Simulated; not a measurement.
# A series of single points on GaAs

System: GaAs (P2₁, 4 atoms in the cell).
Method: DFT PBE, scalar-relativistic, plane waves, PAW, PAW set soft_1, no spin polarisation.

The 5 runs differ only in the geometry, by a shift of atoms along one path in a fixed cell. The shift s is measured from run 3: Ga2 moves along the Cartesian direction (0.00, 1.00, 0.00), and Ga1, As3 and As4 with it in fixed proportion. The structure derives from a Materials Project entry.

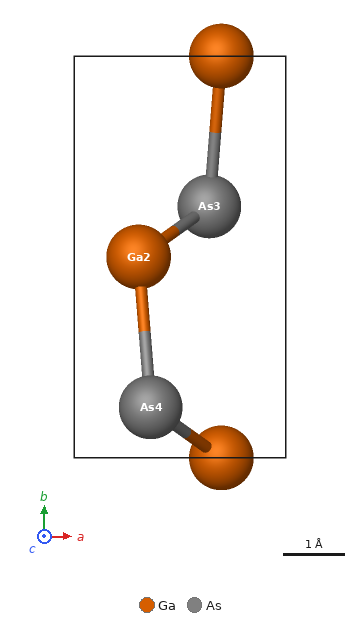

Figure 1. The structure of run 3 (ball-and-stick view of the cell of the calculation, set on other vectors, along the c axis; atoms are numbered from 1 in the order of the input).

**Input of run 3**
```yaml
crystal:
  lattice:
    - [4.0495347715, 0.0, 0.0]
    - [-2.0247673858, 3.5069999856, 0.0]
    - [0.0, 0.0, 6.6734502106]
  atoms:
    - { symbol: Ga, position: [0.2719173581, 0.6959509554, 0.9999082722] }
    - { symbol: Ga, position: [0.7280826419, 0.3040490446, 0.4999082722] }
    - { symbol: As, position: [0.3915605514, 0.6389028372, 0.3740917278] }
    - { symbol: As, position: [0.6084394486, 0.3610971628, 0.8740917278] }
basis:
  ecutwfc: 420
kpoints:
  mp_grid: { grid: [9, 9, 6] }
hamiltonian:
  xc: pbe
  pseudopotentials: { kind: paw, paw: { folder: soft_1 } }
scf:
  occupations: { method: gaussian, width: 0.03 }
output:
  forces: true
  stress: true
  eigenvalues: true
```

Command:
```bash
dft run input.yaml --threads 1 --pin off --max-ram 2048MiB --backend cpu --events-out ev --progress --plain --runs-dir out
```

Run 4 differs from it as follows:
```diff
-    - { symbol: Ga, position: [0.2719173581, 0.6959509554, 0.9999082722] }
-    - { symbol: Ga, position: [0.7280826419, 0.3040490446, 0.4999082722] }
-    - { symbol: As, position: [0.3915605514, 0.6389028372, 0.3740917278] }
-    - { symbol: As, position: [0.6084394486, 0.3610971628, 0.8740917278] }
+    - { symbol: Ga, position: [0.2426330694, 0.637382378, 0.9999082722] }
+    - { symbol: Ga, position: [0.7573669306, 0.362617622, 0.4999082722] }
+    - { symbol: As, position: [0.4193243808, 0.6944304961, 0.3740917278] }
+    - { symbol: As, position: [0.5806756192, 0.3055695039, 0.8740917278] }
```

**Results, with one run withheld**

```tsv
run	shift s of Ga2 (Å)	free energy per atom, from the lowest run given (meV)	pressure (GPa)	gap on the mesh (eV)	force along the path (eV/Å)
1	−0.2053	40.10	−0.90	0.19	1.252
2	−0.1026	14.07	−0.74	0.23	0.777
3	0.0000	0.00	−0.61	0.25	0.327
4	0.2054	?	?	?	?
5	0.3080	20.19	−0.73	0.15	−0.825
```

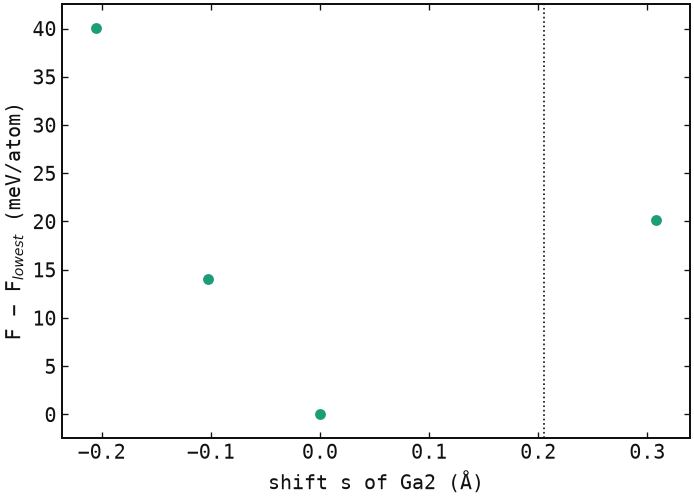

Figure 2. Free energy per atom of the runs given; the dotted line marks run 4.

Estimate the energy of run 4 from the others.

A quadratic polynomial in the coordinate, fitted to the 4 runs given, misses them by at most 0.38 meV per atom. With x = s − 0.0000, it reads F = −0.25489 − 90.918 x + 510.97 x² (meV per atom). At run 4 it gives 2.63 meV per atom, and the run itself gives 3.79. The slope of the fit gives a force −dF/ds of −0.476 eV/Å along the path (summed over the atoms that move), and the printed forces give −0.455 eV/Å. The fit has its minimum at s = 0.0890 Å. The gap on the mesh lies between 0.14 eV (run 4) and 0.25 eV (run 3); run 4 has 0.14 eV. These are gaps of this functional on this mesh, which can miss the band edges; they aren't the measured gap.

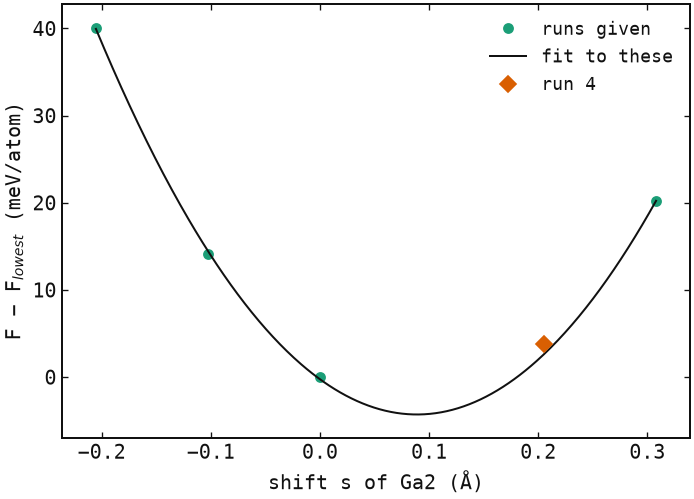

Figure 3. The fit and the withheld run.

**Output, shortened to warnings, some set-up lines, iterations and results (run 4)**
```
Basis set: ecut = 420 eV, 1811 PW (Γ), exchange–correlation on 60×60×90 points (8 copies of the dense FFT grid, shifted against one another)
Symmetry: 2 space group operations
k-points: 164 of 486 (time reversal used)
Initial density: superposition of atomic densities (chi_scale 0.1, normalization cell, long waves kept (reshape's long-wave potential 0.00 eV rms))
[...]
SCF iter   1: F=—  HF=-17279.673854 eV  |F-HF|=—  |Δ(HF+E_count)|=         —  Δρ=4.15e-2  dr2=8.97e-1  ethr=3.10e-3  ⟨swp⟩=6.1  Hψ=20663  notcnv=0
SCF iter   2: F=—  HF=-17279.562884 eV  |F-HF|=—  |Δ(HF+E_count)|=   1.11e-1  Δρ=2.23e-2  dr2=3.13e-1  ethr=1.60e-3  ⟨swp⟩=2.0  Hψ=7621  notcnv=0  defer=250
SCF iter   3: F=—  HF=-17279.512392 eV  |F-HF|=—  |Δ(HF+E_count)|=   5.05e-2  Δρ=3.84e-3  dr2=1.53e-2  ethr=5.58e-4  ⟨swp⟩=2.1  Hψ=8827  notcnv=0  defer=86
SCF iter   4: F=—  HF=-17279.499999 eV  |F-HF|=—  |Δ(HF+E_count)|=   1.24e-2  Δρ=1.89e-3  dr2=3.73e-3  ethr=2.72e-5  ⟨swp⟩=2.0  Hψ=9012  notcnv=0  defer=86
SCF iter   5: F=—  HF=-17279.503065 eV  |F-HF|=—  |Δ(HF+E_count)|=   3.07e-3  Δρ=5.53e-4  dr2=2.92e-4  ethr=6.66e-6  ⟨swp⟩=2.0  Hψ=7372  notcnv=0  defer=86
SCF iter   6: F=—  HF=-17279.503329 eV  |F-HF|=—  |Δ(HF+E_count)|=   2.64e-4  Δρ=1.16e-4  dr2=1.49e-5  ethr=5.21e-7  ⟨swp⟩=2.0  Hψ=9927  notcnv=0  defer=86
SCF iter   7: F=—  HF=-17279.503361 eV  |F-HF|=—  |Δ(HF+E_count)|=   3.21e-5  Δρ=6.84e-5  dr2=2.80e-6  ethr=2.65e-8  ⟨swp⟩=2.0  Hψ=9941  notcnv=0  defer=86
SCF iter   8: F=—  HF=-17279.503364 eV  |F-HF|=—  |Δ(HF+E_count)|=   2.51e-6  Δρ=2.45e-5  dr2=4.50e-7  ethr=5.00e-9  ⟨swp⟩=2.0  Hψ=9920  notcnv=0  defer=86
SCF iter   9: F=-17279.503364 eV  HF=-17279.503364 eV  |F-HF|=2.14e-8  |Δ(HF+E_count)|=   8.43e-7  Δρ=2.98e-6  dr2=1.06e-8  ethr=1.79e-10  ⟨swp⟩=7.8  Hψ=23556  notcnv=0
SCF 1 converged in 9 iterations: F = -17279.503364 eV  dr2 = 1.06e-8
SCF converged after 9 iterations
Free energy (F): -17279.503364 eV
Harris-Foulkes:  -17279.503364 eV  (|F-HF|=2.14e-8)
Internal energy: -17279.503364 eV  (E = F + TS)
E sigma→0 (E₀):  -17279.503364 eV
Entropy (-TS):   -0.000000 eV (-0.000 meV/atom)
Fermi energy:    7.559522 eV
--- Per-component energies (eV) ---
  E_band       = -667.829263
  E_kinetic    = 416.483896
  E_local      = -7417.203462  (includes V_loc(G=0)·N_el)
  E_nonlocal   = -973.334026
  E_hartree    = 4300.425678
  E_xc         = -266.352953
  E_vxc        = -257.939968  (∫ρ·V_xc dr)
  E_paw        = -8008.842864  (= ΣΔE_a)
  E_vpaw       = -1036.689048  (= ΣTr[D̂ρ^β])
  E_aug_tail   = -0.000412  (compensation charges beyond the density's cutoff)
  E_ewald      = -5330.679221
  E_smearing   = -0.000000  (= −TS)
  E_closure    = 0.000000  (closes the sum)
  Σ components = -17279.503364   (vs F -17279.503364, Δ=0.00e0)
--- Forces (eV/Å), atoms counted from 1 ---
  atom   1  Ga     0.32308430     0.14696528     0.25643300
  atom   2  Ga    -0.32308430    -0.14696528     0.25643300
  atom   3  As    -0.29704551    -0.08486101    -0.25644670
  atom   4  As     0.29704551     0.08486101    -0.25644670
  max |Σ_I F_I| component: 2.74e-5 eV/Å
--- Stress (GPa, compression-positive) ---
       -0.879922      -1.236972       0.000000
       -1.236972       0.606732       0.000000
        0.000000       0.000000      -1.524094
  P = ⅓ Tr σ = -0.5991 GPa (-5.991 kbar)
```

Time and hardware: 5 timed runs behind this (PBE single point; inputs of 4 atoms) took 21 to 23 s of wall time each (median 22 s), on one thread of Intel Xeon 6975P-C (Granite Rapids). The hosts were shared, and the program was a development build.
